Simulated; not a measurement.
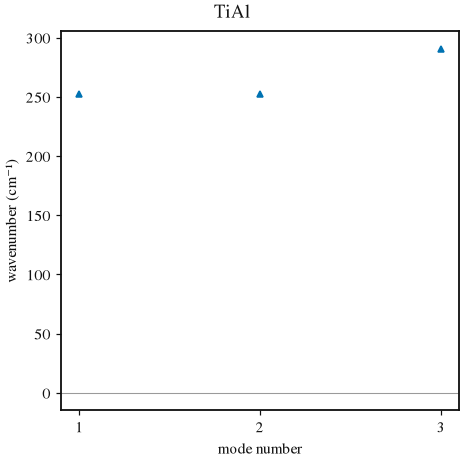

Figure. Zone-centre optical phonon frequencies (the three acoustic modes are left out) for TiAl, space group P4/mmm (No. 123).

No frequency is imaginary, so the structure is stable to these displacements (zone-boundary modes weren't tested here). The highest mode lies at 290.8 cm⁻¹. The optical modes lie at 252.4 (×2), 290.8 cm⁻¹.

Computed with an electronic-structure code: harmonic phonon frequencies at the zone centre with atoms at rest in the given cell, without the long-range term of polar modes, the three translations left out, imaginary frequencies are negative; plane waves with PAW datasets, Γ-centred k mesh. Level: PBE, no spin polarisation.

| setting | value |
| --- | --- |
| wave cutoff | 420 eV |
| k mesh | 14×14×10 |
| occupations | Fermi–Dirac |
| smearing width | 0.15 eV |
| volume relative to the relaxed cell | 1.02 |
| phonon method | linear response |

The given structure:
```yaml
crystal:
  lattice:
    - [2.84358, 0.00000, 0.00000]
    - [0.00000, 2.84358, 0.00000]
    - [0.00000, 0.00000, 4.10498]
  atoms:
    - { symbol: Ti, position: [0.00000, 0.00000, 0.00000] }
    - { symbol: Al, position: [0.50000, 0.50000, 0.50000] }
```

Note: metal sensitive to the k mesh.

The PBE phonon run behind this took 59 s of wall time on one thread of AMD EPYC 7R43 (Zen 3), with a peak memory of 0.81 GiB. The command was `dft run input.yaml --threads 1 --pin off --max-ram 3072MiB --backend cpu --events-out ev --progress --plain --runs-dir out`. The host was shared with other jobs. The program was a development build.
